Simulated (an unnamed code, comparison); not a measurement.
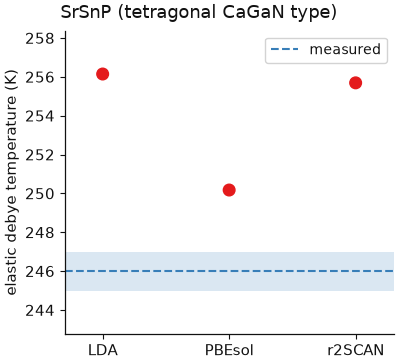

Figure. Elastic Debye temperature by several levels of theory beside the measured value for SrSnP (tetragonal CaGaN type), space group P4/nmm (No. 129). The band shows the stated uncertainty of the measurement.

The measurement: relaxation calorimetry; single crystals grown from Sn flux.

Settings: LDA: 420 eV, k mesh 8×8×4, own relaxed cell; PBEsol: 420 eV, k mesh 8×8×4, own relaxed cell; r2SCAN: 500 eV, k mesh 8×8×4, own relaxed cell.

Where a cell is printed it is the start; the values come from the cell relaxed at the level named.

The measured value is 246 ± 1 K. Nearest: PBEsol. From nearest to farthest: PBEsol 250.2 (+1.7 %); r2SCAN 255.7 (+3.9 %); LDA 256.1 (+4.1 %) (values in K). All levels lie above the measurement.

How it was computed, with the unnamed code: density functional and related methods for the ideal system with static nuclei, beside a published experiment.

Cell as given: a = 4.381 Å, b = 4.381 Å, c = 8.982 Å, α = 90.00°, β = 90.00°, γ = 90.00°; 6 atoms.

Caveats: about the measurement: derived from the low-temperature T^3 heat capacity coefficient with n=3; about the measurement and the calculation: both are the low-temperature acoustic Debye temperature counted over all three atoms per formula unit, one from heat capacity and one from elastic constants.

Notes kept with the whole set of runs made for this paper; some concern runs or levels that aren't shown here:
- Plain PBE (with or without D3, U or spin-orbit coupling) is not among the levels shown.

Time and hardware: 10 of the runs behind this (unnamed code; inputs of 6 atoms) took 3.1 s to 18 min of wall time each (median 93 s), on 2 to 4 threads of various Intel Xeon processors. Among them: r2SCAN single point, 3.1 s on 4 threads; PBEsol cell relaxation, 32 s on 4 threads; PBEsol elastic-constant run, 3.8 min on 4 threads; LDA elastic-constant run, 18 min on 2 threads. The times give a sense of scale, and aren't a controlled comparison. The hosts were shared, and the unnamed code was a development build.
